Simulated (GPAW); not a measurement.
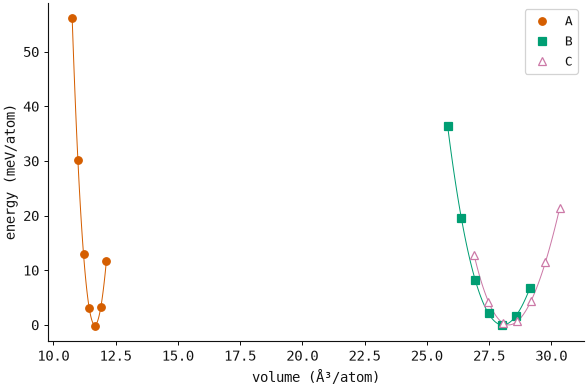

Plotted: energy against volume, with one curve for each compound, for GaN, GaSb and InAs (all in space group F-43m (No. 216)). The labels are replaced by letters.

Method: PAW DFT in plane waves, on a grid or in atomic orbitals, no spin polarisation; energies at scaled volumes of the given cell, shape and fractions fixed, counted from the fit's minimum, third-order Birch-Murnaghan fit (GPAW 26.7.0). Level: SCAN with D3.

occupations Fermi–Dirac; smearing width 0.05 eV; potentials GPAW PAW data sets (gpaw data 1.2.1).

Q: Which letter stands for which compound?

A: A: GaN; B: InAs; C: GaSb.

Caveats: the fit and the printed pressures may not fully agree, or the minimum may lie near the end of the range.

Timing: 3 timed runs behind this (SCAN+D3 equation of state; inputs of 2 atoms) needed 3.5 to 5.7 min of wall time each, on one thread of Arm Neoverse V1 or Arm Neoverse V2. The hosts were shared, so the times are rough.
